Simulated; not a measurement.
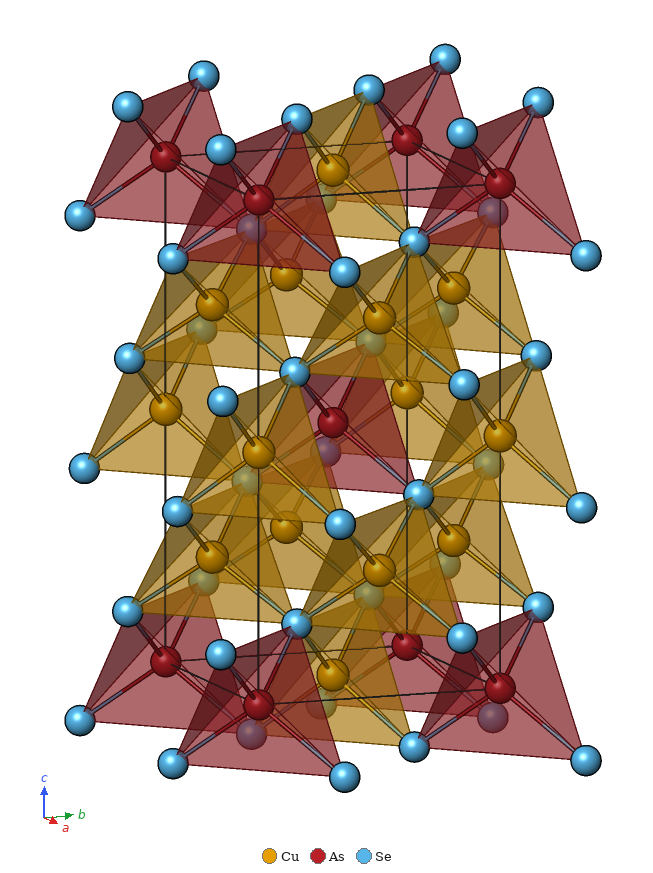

The image is a polyhedral drawing of a crystal, viewed slightly off an axis. The edges of the conventional unit cell are marked. A few atoms beyond the faces are included.

Edges and angles: a = 5.634 Å, b = 5.634 Å, c = 11.179 Å, α = 90.00°, β = 90.00°, γ = 90.00°.

Treated as bonds: As–Se up to 2.77 Å, Cu–Se up to 3.03 Å (cut-off distances).

The composition is Cu$_{3}$AsSe$_{4}$.

Identify the Bravais lattice.

Body-centred tetragonal.

Space group?

I-42m (No. 121), with Cu on 4d, Cu on 2b, As on 2a and Se on 8i.

Give the coordination environment of Se.

Three Cu and one As in a tetrahedral arrangement (about 2.4 Å to Cu, 2.5 Å to As).

Give the coordination environment of As.

Each As has four Se in a tetrahedral arrangement at about 2.5 Å.

Does the bonding give isolated units, chains, sheets or a framework?

The bonds build a three-dimensional framework.

Describe the polyhedral units and how they are joined.

The polyhedra are AsSe4 tetrahedra and CuSe4 tetrahedra; they share corners.

The initial geometry was a structure listed in the Materials Project. Earlier steps of the study may have refined or changed the cell and positions. An electronic-structure calculation with the program was run on it.

Run time: the PBE single point behind this (16 atoms in its input) took 2.6 min of wall time on 2 threads of Arm Neoverse V2, with a peak memory of 1.6 GiB. Launch command: `dft run input.yaml --threads 2 --pin off --max-ram 5120MiB --backend cpu --events-out ev --progress --plain --runs-dir out`. The host was shared, and the program was a development build.
